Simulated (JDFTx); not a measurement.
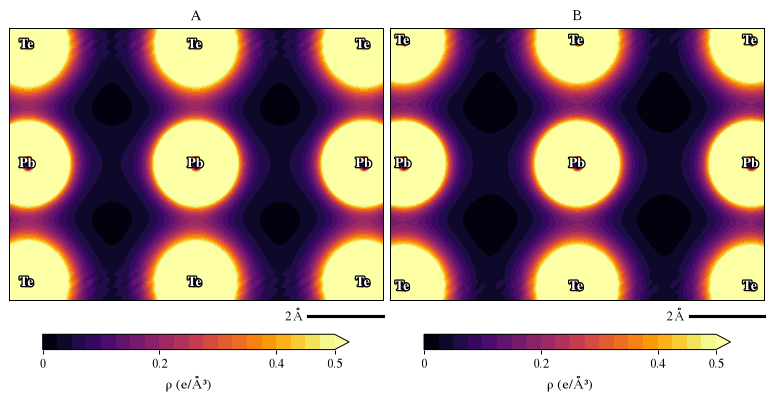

TePb. The valence electron density of two cells that differ in size, on the (011̄) plane of each (indices in the axes of the calculation cell), at one length scale and on one colour scale: B has 35.8 Å³ an atom and A 32.4.

Space group Fm-3m.

Level of theory: JDFTx 1.7.0 (patched build), Kohn-Sham DFT of a periodic cell, r2SCAN, SG15-PBE-1.2.

The larger cell:

```yaml
crystal:
  lattice:
    - [0.00000, 3.29437, 3.29437]
    - [3.29437, 0.00000, 3.29437]
    - [3.29437, 3.29437, 0.00000]
  atoms:
    - { symbol: Pb, position: [0.00000, 0.00000, 0.00000] }
    - { symbol: Te, position: [0.50000, 0.50000, 0.50000] }
```

The smaller cell: a = 4.508 Å, b = 4.508 Å, c = 4.508 Å, α = 60.00°, β = 60.00°, γ = 60.00°.

### What changes from the larger cell to the smaller?

From the larger cell to the smaller, the shortest Te–Pb contact goes from 3.29 to 3.19 Å, and the density at its midpoint from 0.18 to 0.21 e/Å³; the pressure goes from −2.1 to 2.3 GPa; the Kohn–Sham gap goes from 1.6 eV to 1.5 eV.

Cost: of two timed runs behind this (r2SCAN equation of state; inputs of 2 atoms), the shorter took 2.9 min of wall time and the longer 3.4 min, on one thread of Intel Xeon 6975P-C (Granite Rapids). Launch command: `jdftx -c 1 -i TePb.in -o TePb.out`. The hosts were shared with other jobs.
